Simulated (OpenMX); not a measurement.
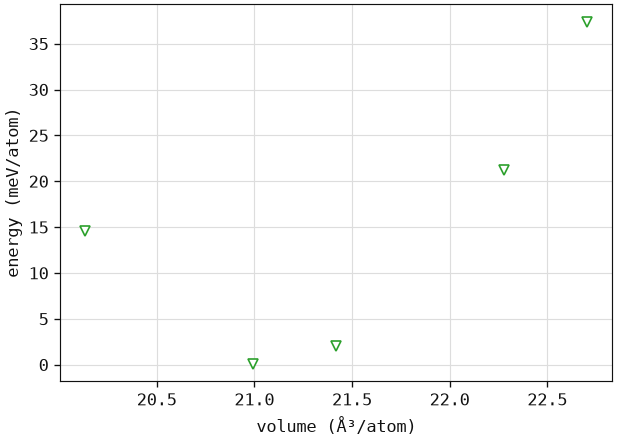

The picture above shows the energy against volume for ZrGeTe, space group P4/nmm (No. 129).

Cell as given: a = 3.866 Å, b = 3.866 Å, c = 8.599 Å, α = 90.00°, β = 90.00°, γ = 90.00°; 6 atoms.

How it was computed, with OpenMX 3.8.5: DFT in numerical atomic orbitals with pseudopotentials, no spin polarisation; energies at scaled volumes of the given cell, shape and fractions fixed, counted from the fit's minimum, third-order Birch-Murnaghan fit. Level: LDA.

k mesh 7×7×3; occupations Fermi–Dirac; smearing width 0.05 eV; potentials OpenMX 2013 LDA set; program settings basis standard, basis files Te Te7.0-s3p2d2f1, basis files Zr Zr7.0-s3p2d2, basis files Ge Ge7.0-s3p2d2, grid cutoff 6802.85 eV.

The points at volume 20.56 Å³/atom and 21.85 Å³/atom are left out of the plot. What values does the calculation give there?

```json
{"volume (Å³/atom)": "20.56", "energy (meV/atom)": "4.00"}
{"volume (Å³/atom)": "21.85", "energy (meV/atom)": "9.25"}
```

Limits of the calculation: few d functions beyond semicore; the atomic fractions, and in a volume scan the shape, are frozen while scaling, which makes layered, chain and framework solids too stiff.

Timing: 7 of the runs behind this (LDA single point; inputs of 6 atoms) took 4.5 to 5.4 min of wall time each (median 4.9 min), on one thread of Arm Neoverse V2. Launch command: `openmx ZrGeTe.dat -nt 1 > ZrGeTe.std`. The hosts were shared with other jobs, which can slow a run.
